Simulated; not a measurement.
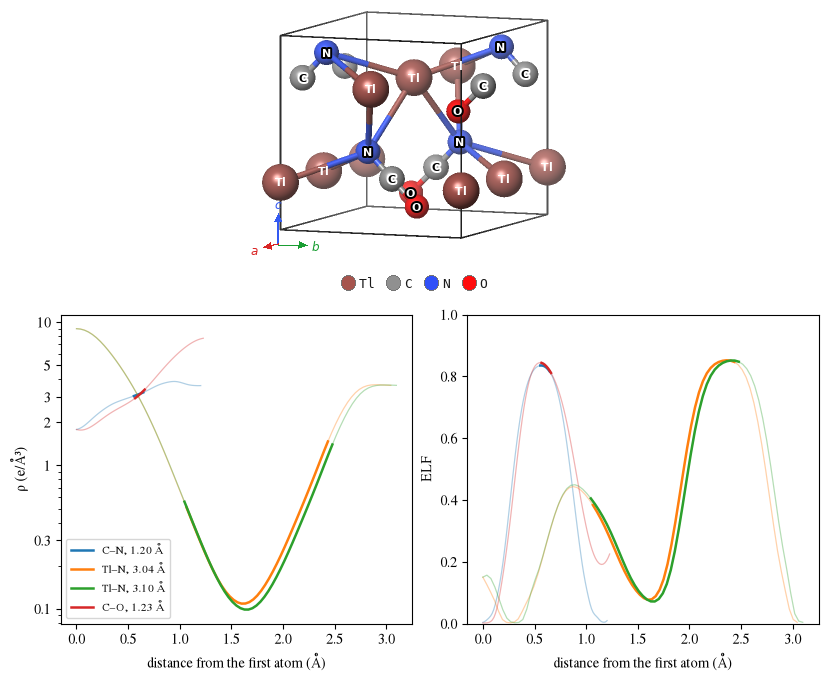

Figure 1: TlCNO. Valence pseudo-density and electron localisation function along straight lines between neighbouring atoms. Thin, pale parts lie inside the atomic spheres. The structure is drawn too.

Space group Ima2; a structure from a database of computed crystals, not necessarily the ambient phase; not relaxed (largest force 0.5 eV/Å); computed pressure about 2 GPa in this cell.

Method: DFT PBE+D3(BJ), scalar-relativistic, plane waves, PAW.

Core electrons are frozen (PAW), and the valence fields are smoothed inside the atomic spheres.

**Compare the contacts.**

C–N (1.20 Å): the density is about 3.1 e/Å³ at the midpoint; the ELF peaks at about 0.85 between the atoms.
Tl–N (3.04 Å): the density is about 0.12 e/Å³ at the midpoint; the ELF is about 0.10 at the midpoint (no localised pair shows between them).
Tl–N (3.10 Å): ρ is about 0.11 e/Å³ halfway; the ELF is about 0.10 at the midpoint; no shared electron pair shows on this line.
C–O (1.23 Å): the density is about 3.1 e/Å³ at the midpoint; the ELF peaks at about 0.85 between the atoms (inside overlapping PAW spheres, so only a guide) (a short, multiple covalent bond).

The PBE+D3(BJ) single point behind this (8 atoms in its input) took 25 s (wall time) on one thread of Arm Neoverse V2, with a peak memory of 0.46 GiB. Launch command: `dft run input.yaml --threads 1 --pin off --max-ram 2560MiB --backend cpu --events-out ev --progress --plain --runs-dir out`. The host was shared, so the time is rough. The program was a development build.
